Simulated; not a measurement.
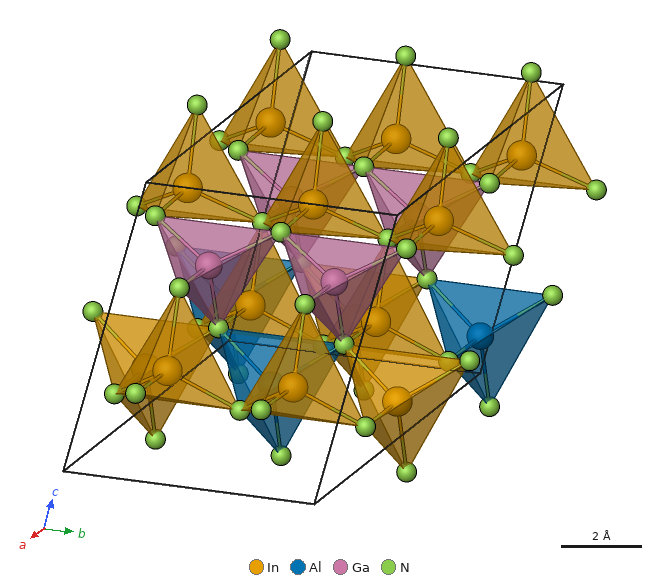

View slightly off an axis, drawn as a polyhedral model. The lines enclose the conventional unit cell; boundary atoms appear with their images. Some neighbours outside the box are added.

Cell dimensions are a = 11.00 Å, b = 6.79 Å, c = 8.06 Å, α = 90.00°, β = 132.92°, γ = 90.00°.

Bond cut-offs: Al–N up to 2.50 Å, Ga–N up to 2.47 Å, In–N up to 2.65 Å (cut-off distances).

The composition is AlIn5Ga2N8.

Q: What lattice type does the structure have?

A: Base-centred monoclinic.

Q: What is the coordination of Al?

A: Four N in a tetrahedral arrangement at about 2.1 Å.

Q: What is In bonded to?

A: Four N in a tetrahedral arrangement at about 2.1 Å.

Q: In how many dimensions do the bonds extend?

A: The bonds build a three-dimensional framework.

Q: Which coordination polyhedra are shown, and how do they join?

A: The polyhedra are AlN4 tetrahedra, GaN4 tetrahedra and InN4 tetrahedra; they share corners.

It goes back to a structure listed in the Materials Project, with elements exchanged, so it need not be a known form of the compound. Earlier steps of the study, as a rule a relaxation of our own, may have changed the cell and positions, so they can lie some per cent off the listed ones. It was set up as input for a calculation with the program.

Cost: the r2SCAN cell relaxation behind this (16 atoms in its input) was stopped at its time limit after 11 min of wall time on 2 threads of virtual AMD Turin (Zen 5), with a peak memory of 2.8 GiB. Launch command: `dft run input.yaml --threads 2 --pin off --max-ram 5120MiB --backend cpu --events-out ev --progress --plain --runs-dir out`. The host was shared, and the program was a development build.
